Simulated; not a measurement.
# Single-point calculation of TaN

System: TaN (4 atoms in the cell).
Method: DFT PBEsol, scalar-relativistic, plane waves, PAW, no spin polarisation.

The structure derives from an entry of the Crystallography Open Database. Figures and captions count atoms from 1; the log counts them from 0 in places.

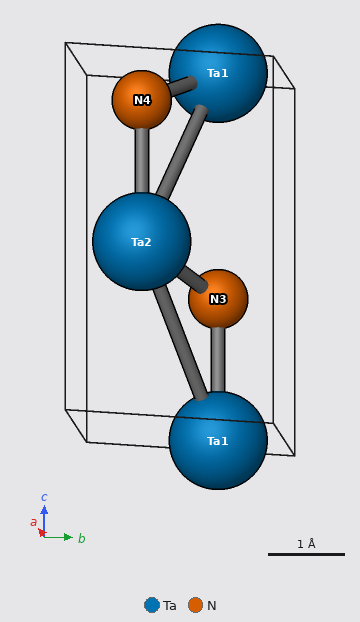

The structure as given in the input (ball-and-stick view of the cell of the calculation, seen at an oblique angle; atoms are numbered from 1 in the order of the input). An atom can appear more than once, as a periodic image.

### Summary

```csv
quantity,value
outcome,converged
space group (tolerance 0.01 Å),P6₃mc (186)
electrons treated,36
free energy,−20368.6102 eV
Fermi energy,22.436 eV
gap on the k-point mesh,none (metallic)
pressure,126.64 GPa
largest force (length of the vector),2.229 eV/Å
hardware,"4 threads of AMD EPYC (Zen 3), 32 GiB of memory available, shared host"
wall time,0.57 s (CPU time 1.5 s)
peak memory,0.37 GiB
```

### Notes

Spin–orbit coupling is left out, which matters for Ta. The cell is under a pressure of 127 GPa at this level, so it is not at its volume of zero pressure.

### Input file
```yaml
crystal:
  lattice:
    - [3.0500010905, 0.0, 0.0]
    - [-1.5250005453, 2.641378426, 0.0]
    - [0.0, 0.0, 4.94]
  atoms:
    - { symbol: Ta, position: [0.3333333333, 0.6666666667, 0.0] }
    - { symbol: Ta, position: [0.6666666667, 0.3333333333, 0.5] }
    - { symbol: "N", position: [0.3333333333, 0.6666666667, 0.385] }
    - { symbol: "N", position: [0.6666666667, 0.3333333333, 0.885] }
basis:
  ecutwfc: 420
kpoints:
  mp_grid: { grid: [6, 6, 4] }
hamiltonian:
  xc: pbesol
scf:
  occupations: { method: gaussian, width: 0.1 }
output:
  forces: true
  stress: true
  eigenvalues: true
```

Run as:
```bash
dft run input.yaml --threads 4 --pin off --max-ram 10240MiB --backend cpu --events-out ev --progress --plain --runs-dir out
```

### What the program printed
```
Engine: dft, x86_64-unknown-linux-gnu
Pseudopotentials: kind: paw
Pseudopotential: Ta, paw, valence charge 13, recommended cutoff 420 eV (normal), Ta.paw
Pseudopotential: N, paw, valence charge 5, recommended cutoff 420 eV (normal), N.paw
Functional definition: PBEsol
  exchange = pbesol_x
  correlation = pbesol_c
Crystal: 4 atoms, lattice volume = 39.798 Å³
Basis set: ecut = 420 eV, 785 PW (Γ), exchange–correlation on 48×48×72 points (8 copies of the dense FFT grid, shifted against one another)
Bands: 22, of which v1, the nominal top of the filled ones, is band 18 counted from 1 (17 counted from 0)
Symmetry: 12 space group operations
Space group: P63mc (ITA 186), of the structure as read, at distance tolerance 3.4e-5 Å
k-points: 21 of 144 (time reversal used)
Non-local potential: Ta, projectors of the file, l = 0: 3, l = 1: 2, l = 2: 2, l = 3: 1
Non-local potential: N, projectors of the file, l = 0: 2, l = 1: 2, l = 2: 1
PAW form: soft (Blöchl's): semilocal exchange-correlation on the pseudo side does not see the compensation charge
PAW frozen core: Ta, regenerated for the run's functional, and the local potential with it (the file was generated under x = pbe(κ = 0.804, μ = 0.2195149727645171), c = pbe(β = 0.06672455060314922))
PAW frozen core: N, regenerated for the run's functional, and the local potential with it (the file was generated under x = pbe(κ = 0.804, μ = 0.2195149727645171), c = pbe(β = 0.06672455060314922))
PAW one-centre angular grid: Ta, 590 points (default); XC on 64 Gauss nodes
PAW one-centre angular grid: N, 110 points (default); XC on 64 Gauss nodes
Initial density: superposition of atomic densities (neutral atoms: chi_scale 0, normalization atom), corrected by the library's trained network
Initial wavefunctions: pseudopotential atomic-orbital guess
Functional: x = pbesol(κ = 0.804, μ = 0.12345679012345678), c = pbesol(β = 0.046)
SCF iter   1: F=—  HF=-20368.736947 eV  |F-HF|=—  |Δ(HF+E_count)|=         —  Δρ=3.49e-2  dr2=4.65e-1  ethr=1.77e-3  ⟨swp⟩=5.2  Hψ=2145  notcnv=0
preconditioner: auto → none  [insulator: Δε(μ)=0.228 eV  Ē_g=10.086 eV  σ=0.100 eV  W_gap=0.70  n_scr=10 (ndim 8)  ℏωp=26.3 eV  f_vac=0.000  D(μ)=1.41/eV (n_scr^D=8)  ε∞_Penn≈7.8]
SCF iter   2: F=—  HF=-20368.611547 eV  |F-HF|=—  |Δ(HF+E_count)|=   1.25e-1  Δρ=5.63e-3  dr2=6.19e-3  ethr=1.29e-3  ⟨swp⟩=2.0  Hψ=828  notcnv=0  defer=2
SCF iter   3: F=—  HF=-20368.610150 eV  |F-HF|=—  |Δ(HF+E_count)|=   1.40e-3  Δρ=2.20e-3  dr2=6.75e-4  ethr=1.72e-5  ⟨swp⟩=2.0  Hψ=601  notcnv=0  defer=2
SCF iter   4: F=—  HF=-20368.610180 eV  |F-HF|=—  |Δ(HF+E_count)|=   3.02e-5  Δρ=1.85e-4  dr2=7.37e-6  ethr=1.88e-6  ⟨swp⟩=2.5  Hψ=710  notcnv=0  defer=2
SCF iter   5: F=—  HF=-20368.610179 eV  |F-HF|=—  |Δ(HF+E_count)|=   1.20e-6  Δρ=4.19e-5  dr2=1.96e-7  ethr=2.05e-8  ⟨swp⟩=2.0  Hψ=774  notcnv=0  defer=2
SCF iter   6: F=-20368.610179 eV  HF=-20368.610179 eV  |F-HF|=7.03e-9  |Δ(HF+E_count)|=   6.24e-8  Δρ=5.76e-6  dr2=9.29e-9  ethr=2.78e-10  ⟨swp⟩=6.0  Hψ=1919  notcnv=0
SCF 1 converged in 6 iterations: F = -20368.610179 eV  dr2 = 9.29e-9
  greatest PAW one-centre occupation: 1.000 electrons in one spin orbital (limit 2), on the Ta atom at site 1 (counted from 0), in its partial waves of l = 0
```

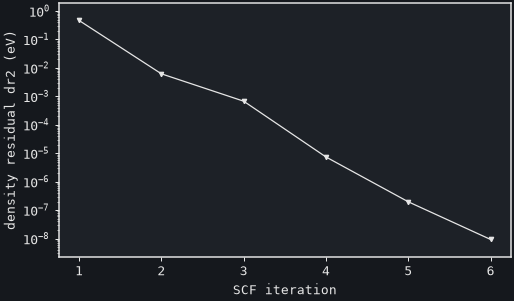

Convergence of the self-consistent field: density residual dr2 against the SCF iteration. The residual falls at every step.

```
SCF converged after 6 iterations
Free energy (F): -20368.610179 eV
Harris-Foulkes:  -20368.610179 eV  (|F-HF|=7.03e-9)
Internal energy: -20368.602657 eV  (E = F + TS)
E sigma→0 (E₀):  -20368.606418 eV
Entropy (-TS):   -0.007523 eV (-1.881 meV/atom)
Fermi energy:    22.436013 eV
--- Per-component energies (eV) ---
  E_band       = -52.217714
  E_kinetic    = 1042.308074
  E_local      = -1349.362965  (includes V_loc(G=0)·N_el)
  E_nonlocal   = 139.823772
  E_hartree    = 485.567797
  E_xc         = -565.279437
  E_vxc        = -575.448589  (∫ρ·V_xc dr)
  E_paw        = -16799.830031  (= ΣΔE_a)
  E_vpaw       = -280.674486  (= ΣTr[D̂ρ^β])
  E_aug_tail   = 0.000585  (compensation charges beyond the density's cutoff)
  E_ewald      = -3322.313943
  E_core_change = 0.483491  (= ΣΔE_core)
  E_smearing   = -0.007523  (= −TS)
  E_closure    = 0.000000  (closes the sum)
  Σ components = -20368.610179   (vs F -20368.610179, Δ=0.00e0)
--- Forces (eV/Å), atoms counted from 1 ---
  atom   1  Ta    -0.00000000    -0.00000000     2.22873580
  atom   2  Ta     0.00000000     0.00000000     2.22873580
  atom   3  N      0.00000000    -0.00000000    -2.22872662
  atom   4  N      0.00000000     0.00000000    -2.22872662
  max |Σ_I F_I| component: 1.84e-5 eV/Å
--- Stress (GPa, compression-positive) ---
      135.205252       0.000000      -0.000000
       -0.000000     135.205252       0.000000
        0.000000      -0.000000     109.521315
  P = ⅓ Tr σ = 126.6439 GPa (1266.439 kbar)
--- Band table (eV; the first three rows and the last of 21) ---
  k-point 0: bands = ["-45.7188", "-45.6219", "-13.5232", "-12.4066", "-12.4066", "-12.2136", "-12.2136", "-12.1550", "3.3407", "4.9525", "13.7165", "13.7165", "14.0487", "14.6804", "14.6804", "14.9909", "21.6839", "21.6839", "22.1882", "24.6683", "25.1905", "25.1905"]
  k-point 1: bands = ["-45.7047", "-45.6362", "-13.3418", "-12.3787", "-12.3787", "-12.3777", "-12.2423", "-12.2423", "3.7071", "4.8613", "13.6737", "13.8096", "13.8096", "14.2628", "14.4847", "14.4847", "22.2642", "22.2642", "22.9817", "25.0110", "25.0110", "25.1389"]
  k-point 2: bands = ["-45.6706", "-45.6706", "-12.8802", "-12.8802", "-12.3108", "-12.3108", "-12.3108", "-12.3108", "4.4274", "4.4274", "13.4707", "13.4707", "14.0975", "14.0975", "14.0975", "14.0975", "23.7229", "23.7229", "23.7229", "23.7229", "24.3855", "24.3855"]
  k-point 20: bands = ["-45.6008", "-45.6008", "-13.4468", "-13.4468", "-12.9193", "-12.9193", "-12.4366", "-12.4366", "6.0110", "6.0110", "13.7434", "13.7434", "14.8807", "14.8807", "16.4067", "16.4067", "20.5242", "20.5242", "24.5020", "24.5020", "25.5260", "25.5260"]
```

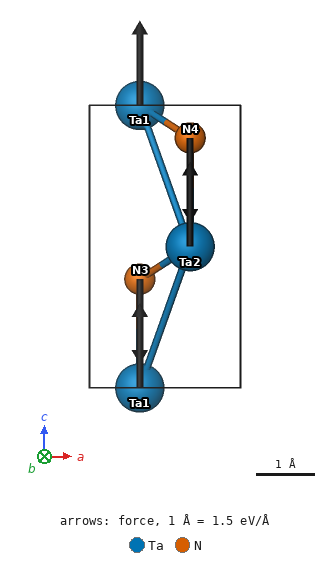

Forces on the atoms as black arrows (ball-and-stick view of the cell of the calculation, along the b axis; atoms are numbered from 1 in the order of the input). The largest act on Ta1, Ta2 (2.23 eV/Å); N3, N4 (2.23 eV/Å). The geometry is not a stationary point of this energy.

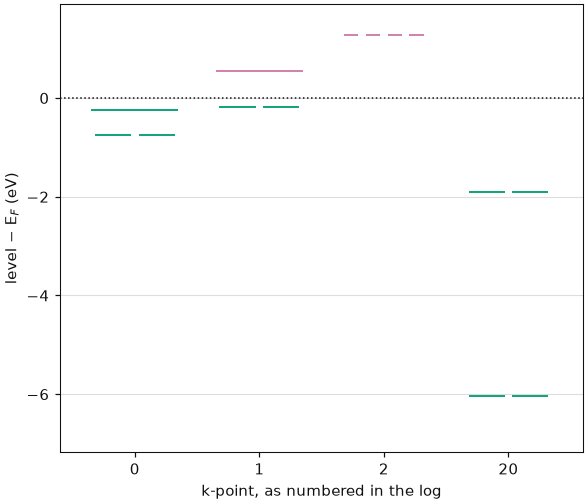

Kohn–Sham levels near the Fermi level (dotted) at the few k-points that the log prints; levels within 0.02 eV of each other stand side by side. The system is metallic on the full mesh.
